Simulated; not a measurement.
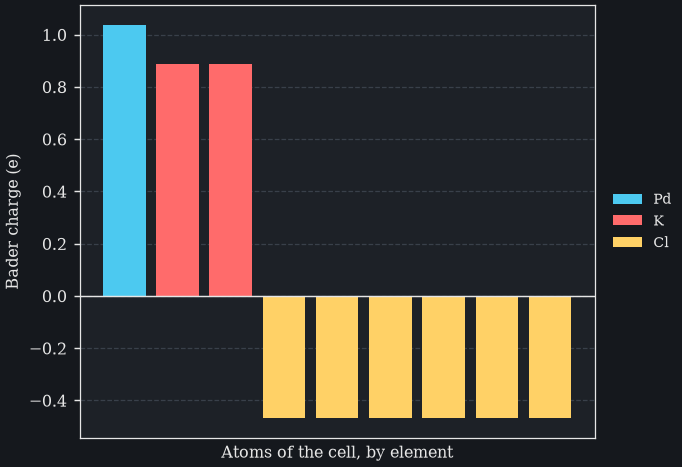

Bader charges of the atoms (positive: electrons lost).

Structure: K2PdCl6, space group Fm-3m, 9 atoms in the cell.

DFT with r2SCAN, PAW plane waves, no spin polarisation, 5×5×5 k mesh, 500 eV cutoff, Fermi-Dirac smearing of 0.1 eV.

Which way does charge flow, and how much?

The Bader charges are Pd +1.04 e, K +0.89 e and Cl −0.47 e. Summed over the cell, K gives up most (1.8 e) and Cl takes most (2.8 e).

Cost: the run behind this (9 atoms in its input) took 69 s (wall time) on one thread (processor not recorded). The program was a development build.
